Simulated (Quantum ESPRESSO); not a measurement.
## Run report: SnSe₂, band-structure run (part 3 of 3)

SnSe₂ (3 atoms in the cell); Kohn-Sham DFT of a periodic cell, PBEsol, spin-orbit coupling, PseudoDojo 0.4 FR PBEsol standard, no spin polarisation (Quantum ESPRESSO 7.5); cutoff 1170.09 eV, 8×8×5 k-mesh, fermi-dirac of 0.05 eV. The structure derives from an entry of the Crystallography Open Database.

Geometry of the input (Å; fractional positions):
```
3.8110  0.0000  0.0000
-1.9055  3.3004  0.0000
0.0000  0.0000  6.1360
Sn 0.0000  0.0000  0.0000
Se 0.6667  0.3333  0.7510
Se 0.3333  0.6667  0.2490
```

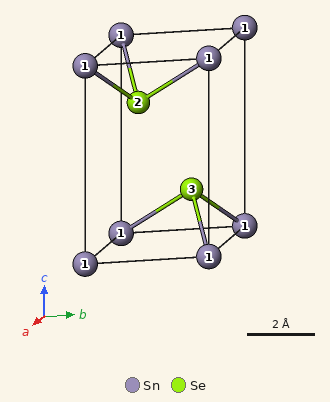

**Figure 1.** The structure as given in the input (ball-and-stick view of the cell of the calculation, seen slightly off an axis; atoms are numbered from 1 in the order of the input).

### Log, continued
```
   -38.9510 -38.9510 -38.9510 -38.9510 -38.9006 -38.9006 -38.9006 -38.9006
   -38.0671 -38.0671 -38.0670 -38.0670 -38.0242 -38.0242 -38.0241 -38.0241
   -38.0024 -38.0024 -38.0023 -38.0023 -13.3237 -13.3237 -13.3059 -13.3059
   -12.3128 -12.3128 -12.2791 -12.2791 -12.2407 -12.2407  -3.8621  -3.8621
    -3.3575  -3.3575   1.1618   1.1618   3.7933   3.7933   5.1673   5.1673
     6.0790   6.0790   7.5071   7.5071   8.0239   8.0239   9.8144   9.8144
    13.2303  13.2303  13.6908  13.6908  14.2080  14.2080  14.7776  14.7776
    17.0868  17.0868  18.8446  18.8446  19.1007  19.1007  19.8785  19.8785

          k = 0.2777 0.4810 0.0000 (  7013 PWs)   bands (ev):

   -38.9510 -38.9510 -38.9510 -38.9510 -38.9006 -38.9006 -38.9005 -38.9005
   -38.0670 -38.0670 -38.0670 -38.0670 -38.0242 -38.0242 -38.0241 -38.0241
   -38.0024 -38.0024 -38.0023 -38.0023 -13.3208 -13.3208 -13.3081 -13.3081
   -12.3067 -12.3067 -12.2838 -12.2838 -12.2430 -12.2430  -3.9975  -3.9975
    -3.2209  -3.2209   1.2899   1.2899   4.3588   4.3588   4.8447   4.8447
     5.9404   5.9404   6.5676   6.5676   7.6593   7.6593  10.1250  10.1250
    14.1938  14.1938  14.6619  14.6619  14.8894  14.8894  15.1716  15.1716
    15.8351  15.8351  18.1835  18.1835  20.0963  20.0964  20.1645  20.1646

          k = 0.2777 0.4810 0.1380 (  7001 PWs)   bands (ev):

   -38.9510 -38.9510 -38.9510 -38.9510 -38.9006 -38.9006 -38.9005 -38.9005
   -38.0670 -38.0670 -38.0670 -38.0670 -38.0242 -38.0242 -38.0241 -38.0241
   -38.0024 -38.0024 -38.0023 -38.0023 -13.3208 -13.3208 -13.3081 -13.3081
   -12.3067 -12.3067 -12.2838 -12.2838 -12.2430 -12.2430  -3.9642  -3.9642
    -3.2567  -3.2567   1.2958   1.2958   4.1805   4.1805   4.8832   4.8832
     5.7563   5.7563   6.8076   6.8076   7.9485   7.9485  10.3767  10.3767
    13.4095  13.4095  14.4248  14.4248  15.1779  15.1779  15.2957  15.2957
    15.8209  15.8209  18.1471  18.1471  18.8988  18.8988  20.2549  20.2549

          k = 0.2777 0.4810 0.2760 (  7018 PWs)   bands (ev):

   -38.9510 -38.9510 -38.9510 -38.9510 -38.9006 -38.9006 -38.9006 -38.9006
   -38.0670 -38.0670 -38.0670 -38.0670 -38.0242 -38.0242 -38.0241 -38.0241
   -38.0024 -38.0024 -38.0023 -38.0023 -13.3209 -13.3209 -13.3081 -13.3081
   -12.3068 -12.3068 -12.2838 -12.2838 -12.2430 -12.2430  -3.9012  -3.9012
    -3.3237  -3.3237   1.3054   1.3054   4.0473   4.0473   4.7291   4.7291
     5.5500   5.5500   7.4974   7.4974   8.1329   8.1329  10.7170  10.7170
    12.9086  12.9086  13.9496  13.9496  14.6459  14.6459  15.6274  15.6274
    16.3259  16.3259  17.4599  17.4599  17.9052  17.9052  20.2085  20.2085

          k = 0.2777 0.6413 0.0000 (  6996 PWs)   bands (ev):

   -38.9510 -38.9510 -38.9510 -38.9510 -38.9006 -38.9006 -38.9006 -38.9006
   -38.0670 -38.0670 -38.0670 -38.0670 -38.0242 -38.0242 -38.0241 -38.0241
   -38.0023 -38.0023 -38.0023 -38.0023 -13.3194 -13.3194 -13.3097 -13.3097
   -12.3042 -12.3042 -12.2878 -12.2878 -12.2419 -12.2419  -3.5964  -3.5964
    -3.3236  -3.3236   0.9813   0.9813   4.4542   4.4542   4.7916   4.7916
     5.3785   5.3785   6.8019   6.8019   7.1370   7.1370   9.9010   9.9010
    14.4902  14.4902  14.7581  14.7581  15.3053  15.3053  15.5870  15.5870
    16.9858  16.9858  17.5906  17.5906  19.7647  19.7647  19.9648  19.9648

          k = 0.2777 0.6413 0.1380 (  7019 PWs)   bands (ev):

   -38.9510 -38.9510 -38.9510 -38.9510 -38.9006 -38.9006 -38.9006 -38.9006
   -38.0670 -38.0670 -38.0670 -38.0670 -38.0242 -38.0242 -38.0241 -38.0241
   -38.0023 -38.0023 -38.0023 -38.0023 -13.3194 -13.3194 -13.3097 -13.3097
   -12.3043 -12.3043 -12.2879 -12.2879 -12.2419 -12.2419  -3.5793  -3.5793
    -3.3317  -3.3317   0.9945   0.9945   4.2677   4.2677   4.5931   4.5931
     5.2936   5.2936   7.1165   7.1165   7.5501   7.5501  10.2071  10.2071
    13.8153  13.8153  14.5041  14.5041  15.1428  15.1428  15.3032  15.3032
    17.2086  17.2086  17.8297  17.8297  19.2216  19.2216  19.8391  19.8394

          k = 0.2777 0.6413 0.2760 (  7011 PWs)   bands (ev):

   -38.9510 -38.9510 -38.9510 -38.9510 -38.9006 -38.9006 -38.9006 -38.9006
   -38.0670 -38.0670 -38.0670 -38.0670 -38.0242 -38.0242 -38.0241 -38.0241
   -38.0023 -38.0023 -38.0023 -38.0023 -13.3194 -13.3194 -13.3097 -13.3097
   -12.3043 -12.3043 -12.2879 -12.2879 -12.2419 -12.2419  -3.5477  -3.5477
    -3.3486  -3.3486   1.0161   1.0161   4.0234   4.0234   4.3830   4.3830
     5.0920   5.0920   7.7943   7.7943   8.0880   8.0880  10.6961  10.6961
    13.1661  13.1661  13.4586  13.4586  14.6921  14.6921  15.8021  15.8021
    16.7868  16.7868  18.1004  18.1004  18.3919  18.3919  19.6371  19.6371

          k = 0.0000 0.1603-0.1380 (  7029 PWs)   bands (ev):

   -38.9513 -38.9513 -38.9512 -38.9512 -38.9008 -38.9008 -38.9005 -38.9005
   -38.0673 -38.0673 -38.0673 -38.0673 -38.0243 -38.0243 -38.0239 -38.0239
   -38.0026 -38.0026 -38.0023 -38.0023 -13.3235 -13.3235 -13.3034 -13.3034
   -12.3014 -12.3014 -12.2739 -12.2739 -12.2568 -12.2568  -5.3628  -5.3628
    -3.7867  -3.7867   2.6226   2.6226   6.2436   6.2436   7.0310   7.0310
     7.2875   7.2875   8.1247   8.1247   8.4123   8.4123  10.7928  10.7928
    11.8983  11.8983  12.9688  12.9688  13.2767  13.2767  15.7290  15.7290
    16.8239  16.8240  17.6490  17.6490  17.7882  17.7882  18.3612  18.3612

          k = 0.0000 0.1603-0.2760 (  7037 PWs)   bands (ev):

   -38.9513 -38.9513 -38.9512 -38.9512 -38.9007 -38.9007 -38.9005 -38.9005
   -38.0673 -38.0673 -38.0673 -38.0673 -38.0242 -38.0242 -38.0240 -38.0240
   -38.0026 -38.0026 -38.0024 -38.0024 -13.3235 -13.3235 -13.3034 -13.3034
   -12.3014 -12.3014 -12.2739 -12.2739 -12.2568 -12.2568  -5.2645  -5.2645
    -3.9711  -3.9711   3.0400   3.0400   6.2113   6.2113   6.9763   6.9763
     7.2357   7.2357   7.6072   7.6072   8.2952   8.2952  10.8804  10.8804
    12.0390  12.0390  13.1040  13.1040  13.4114  13.4114  15.5390  15.5390
    16.5885  16.5885  17.3214  17.3214  18.0892  18.0892  18.9534  18.9534

          k = 0.0000 0.3207-0.1380 (  7029 PWs)   bands (ev):

   -38.9512 -38.9512 -38.9511 -38.9511 -38.9007 -38.9007 -38.9005 -38.9005
   -38.0672 -38.0672 -38.0672 -38.0672 -38.0243 -38.0243 -38.0240 -38.0240
   -38.0025 -38.0025 -38.0023 -38.0023 -13.3228 -13.3228 -13.3048 -13.3048
   -12.3043 -12.3043 -12.2778 -12.2778 -12.2505 -12.2505  -4.9183  -4.9183
    -3.5304  -3.5304   2.3898   2.3898   4.6790   4.6790   6.0569   6.0569
     6.5181   6.5181   8.1378   8.1378   8.3937   8.3937  10.5372  10.5372
    12.2996  12.2996  13.6343  13.6343  13.8940  13.8940  14.7863  14.7863
    16.9642  16.9642  17.9197  17.9197  18.5481  18.5481  19.4039  19.4039

          k = 0.0000 0.3207-0.2760 (  7026 PWs)   bands (ev):

   -38.9512 -38.9512 -38.9511 -38.9511 -38.9007 -38.9007 -38.9006 -38.9006
   -38.0672 -38.0672 -38.0672 -38.0672 -38.0242 -38.0242 -38.0240 -38.0240
   -38.0025 -38.0025 -38.0024 -38.0024 -13.3229 -13.3229 -13.3048 -13.3048
   -12.3043 -12.3043 -12.2778 -12.2778 -12.2504 -12.2504  -4.8253  -4.8253
    -3.6859  -3.6859   2.4887   2.4887   4.8543   4.8543   6.3156   6.3156
     6.6546   6.6546   7.4784   7.4784   8.1287   8.1287  10.3049  10.3049
    12.6704  12.6704  13.8483  13.8483  14.0929  14.0929  15.0108  15.0108
    16.8954  16.8954  17.8374  17.8374  18.4162  18.4162  19.5135  19.5136

          k = 0.0000 0.4810-0.1380 (  7010 PWs)   bands (ev):

   -38.9511 -38.9511 -38.9510 -38.9510 -38.9007 -38.9007 -38.9005 -38.9005
   -38.0671 -38.0671 -38.0671 -38.0671 -38.0242 -38.0242 -38.0241 -38.0241
   -38.0024 -38.0024 -38.0023 -38.0023 -13.3246 -13.3246 -13.3047 -13.3047
   -12.3129 -12.3129 -12.2769 -12.2769 -12.2422 -12.2422  -4.2921  -4.2921
    -3.3317  -3.3317   1.6397   1.6397   3.9048   3.9048   5.5933   5.5933
     6.0330   6.0330   7.9286   7.9286   8.2027   8.2027   9.6965   9.6965
    12.3434  12.3434  13.7327  13.7327  14.1112  14.1112  14.5692  14.5692
    18.1460  18.1460  19.3292  19.3293  19.8191  19.8192  20.0395  20.0395

          k = 0.0000 0.4810-0.2760 (  7002 PWs)   bands (ev):

   -38.9511 -38.9511 -38.9510 -38.9510 -38.9006 -38.9006 -38.9006 -38.9006
   -38.0671 -38.0671 -38.0671 -38.0671 -38.0241 -38.0241 -38.0241 -38.0241
   -38.0024 -38.0024 -38.0023 -38.0023 -13.3247 -13.3247 -13.3047 -13.3047
   -12.3130 -12.3130 -12.2769 -12.2769 -12.2421 -12.2421  -4.2148  -4.2148
    -3.4273  -3.4273   1.5723   1.5723   3.8394   3.8394   5.9725   5.9725
     6.2979   6.2979   7.6546   7.6546   7.9558   7.9558   9.6362   9.6362
    12.5255  12.5255  13.4535  13.4535  14.4807  14.4807  14.6362  14.6362
    18.4362  18.4362  18.8181  18.8181  19.4230  19.4230  19.7378  19.7382

          k =-0.1389 0.4008-0.1380 (  7004 PWs)   bands (ev):

   -38.9511 -38.9511 -38.9511 -38.9511 -38.9007 -38.9007 -38.9005 -38.9005
   -38.0671 -38.0671 -38.0671 -38.0671 -38.0242 -38.0242 -38.0240 -38.0240
   -38.0025 -38.0025 -38.0023 -38.0023 -13.3226 -13.3226 -13.3058 -13.3058
   -12.3075 -12.3075 -12.2791 -12.2791 -12.2462 -12.2462  -4.5157  -4.5157
    -3.3640  -3.3640   1.9309   1.9309   4.2741   4.2741   5.4709   5.4709
     6.1663   6.1663   7.4720   7.4720   8.2414   8.2414  10.5215  10.5215
    12.8416  12.8416  13.7917  13.7917  14.0877  14.0877  14.9777  14.9777
    16.5174  16.5174  18.2253  18.2253  19.1697  19.1697  20.3490  20.3491

          k =-0.1389 0.4008-0.2760 (  7011 PWs)   bands (ev):

   -38.9511 -38.9511 -38.9511 -38.9511 -38.9006 -38.9006 -38.9006 -38.9006
   -38.0671 -38.0671 -38.0671 -38.0671 -38.0242 -38.0242 -38.0241 -38.0241
   -38.0024 -38.0024 -38.0023 -38.0023 -13.3226 -13.3226 -13.3059 -13.3059
   -12.3075 -12.3075 -12.2792 -12.2792 -12.2462 -12.2462  -4.4310  -4.4310
    -3.4865  -3.4865   1.9306   1.9306   4.3091   4.3091   5.6500   5.6500
     6.2190   6.2190   7.4906   7.4906   7.9524   7.9524  10.4950  10.4950
    12.8349  12.8349  13.8993  13.8993  14.3075  14.3075  14.8978  14.8978
    17.1824  17.1824  17.5216  17.5216  18.4319  18.4319  19.3885  19.3886

          k =-0.1389 0.5612-0.1380 (  7010 PWs)   bands (ev):

   -38.9510 -38.9510 -38.9510 -38.9510 -38.9006 -38.9006 -38.9006 -38.9006
   -38.0671 -38.0671 -38.0670 -38.0670 -38.0242 -38.0242 -38.0241 -38.0241
   -38.0024 -38.0024 -38.0023 -38.0023 -13.3237 -13.3237 -13.3059 -13.3059
   -12.3127 -12.3127 -12.2791 -12.2791 -12.2407 -12.2407  -3.9202  -3.9202
    -3.3067  -3.3067   1.2479   1.2479   3.8623   3.8623   5.3119   5.3119
     5.7435   5.7435   7.3926   7.3926   7.8282   7.8282   9.9994   9.9994
    13.0169  13.0169  13.7355  13.7355  14.2802  14.2802  14.8955  14.8955
    17.8625  17.8625  19.2056  19.2056  19.4284  19.4284  20.2376  20.2376

          k =-0.1389 0.5612-0.2760 (  7011 PWs)   bands (ev):

   -38.9510 -38.9510 -38.9510 -38.9510 -38.9006 -38.9006 -38.9006 -38.9006
   -38.0671 -38.0671 -38.0670 -38.0670 -38.0241 -38.0241 -38.0241 -38.0241
   -38.0024 -38.0024 -38.0023 -38.0023 -13.3237 -13.3237 -13.3059 -13.3059
   -12.3128 -12.3128 -12.2791 -12.2791 -12.2407 -12.2407  -3.8608  -3.8608
    -3.3615  -3.3615   1.2006   1.2006   3.6921   3.6921   5.2477   5.2477
     5.9651   5.9651   7.5784   7.5784   8.0669   8.0669   9.9930   9.9930
    12.8738  12.8738  13.6611  13.6611  14.2378  14.2378  14.6525  14.6525
    17.5820  17.5820  18.6558  18.6558  19.2315  19.2315  19.8696  19.8697

     the Fermi energy is     8.8858 ev

!    total energy              =    -641.60520572 Ry
     estimated scf accuracy    <          5.1E-11 Ry
     smearing contrib. (-TS)   =      -0.00000437 Ry
     internal energy E=F+TS    =    -641.60520135 Ry

     The total energy is F=E-TS. E is the sum of the following terms:
     one-electron contribution =    -352.96378860 Ry
     hartree contribution      =     191.96851834 Ry
     xc contribution           =    -139.56191686 Ry
     ewald contribution        =    -341.04801423 Ry

     convergence has been achieved in   9 iterations

     Forces acting on atoms (cartesian axes, Ry/au):

     atom    1 type  1   force =     0.00000000   -0.00000000    0.00000000
     atom    2 type  2   force =     0.00000000    0.00000000   -0.02487276
     atom    3 type  2   force =    -0.00000000   -0.00000000    0.02487276

     Total force =     0.035175     Total SCF correction =     0.000027

     Computing stress (Cartesian axis) and pressure

          total   stress  (Ry/bohr**3)                   (kbar)     P=       28.26
   0.00015333  -0.00000000   0.00000000           22.55       -0.00        0.00
  -0.00000000   0.00015333   0.00000000           -0.00       22.55        0.00
   0.00000000   0.00000000   0.00026965            0.00        0.00       39.67

=------------------------------------------------------------------------------=
   JOB DONE.
=------------------------------------------------------------------------------=
```

### File pp_density.out
```
This program is part of the open-source Quantum ESPRESSO suite
     for quantum simulation of materials; please cite
         "P. Giannozzi et al., J. Phys.:Condens. Matter 21 395502 (2009);
         "P. Giannozzi et al., J. Phys.:Condens. Matter 29 465901 (2017);
         "P. Giannozzi et al., J. Chem. Phys. 152 154105 (2020);
          URL
     in publications or presentations arising from this work. More details at

     ./tmp/pwscf.save/

     IMPORTANT: XC functional enforced from input :
     Exchange-correlation= PBESOL
                           (   1   4  10   8   0   0   0)
     Any further DFT definition will be discarded
     Please, verify this is what you really want

     G-vector sticks info
     --------------------
     sticks:   dense  smooth     PW     G-vecs:    dense   smooth      PW
     Sum        1237    1237    349                56157    56157    8461

     Using Slab Decomposition

     Calling punch_plot, plot_num =   0
     Writing data to file  density.dat
     Reading data from file  density.dat

     Writing data to be plotted to file density.cube
     Plot Type: 3D                     Output format: Gaussian cube

=------------------------------------------------------------------------------=
   JOB DONE.
=------------------------------------------------------------------------------=
```

### File pp_potential.out
```
This program is part of the open-source Quantum ESPRESSO suite
     for quantum simulation of materials; please cite
         "P. Giannozzi et al., J. Phys.:Condens. Matter 21 395502 (2009);
         "P. Giannozzi et al., J. Phys.:Condens. Matter 29 465901 (2017);
         "P. Giannozzi et al., J. Chem. Phys. 152 154105 (2020);
          URL
     in publications or presentations arising from this work. More details at

     ./tmp/pwscf.save/

     IMPORTANT: XC functional enforced from input :
     Exchange-correlation= PBESOL
                           (   1   4  10   8   0   0   0)
     Any further DFT definition will be discarded
     Please, verify this is what you really want

     G-vector sticks info
     --------------------
     sticks:   dense  smooth     PW     G-vecs:    dense   smooth      PW
     Sum        1237    1237    349                56157    56157    8461

     Using Slab Decomposition

     Calling punch_plot, plot_num =  11
     Writing data to file  potential.dat
     Reading data from file  potential.dat

     Writing data to be plotted to file potential.cube
     Plot Type: 3D                     Output format: Gaussian cube

=------------------------------------------------------------------------------=
   JOB DONE.
=------------------------------------------------------------------------------=
```

### Summary

- outcome: converged
- space group (tolerance 0.01 Å): P-3m1 (164)
- electrons treated: 46
- free energy: −8729.4835 eV
- Fermi energy of the self-consistent step: 8.886 eV
- gap on the k-point mesh: 0.67 eV
- gap on the band path: 0.64 eV
- pressure: 2.83 GPa
- largest force (length of the vector): 0.640 eV/Å
- hardware: 2 threads of Intel Xeon (Sapphire Rapids), 32 GiB of memory available, shared host
- wall time: 11 min (CPU time 21 min)
- peak memory: 1.1 GiB
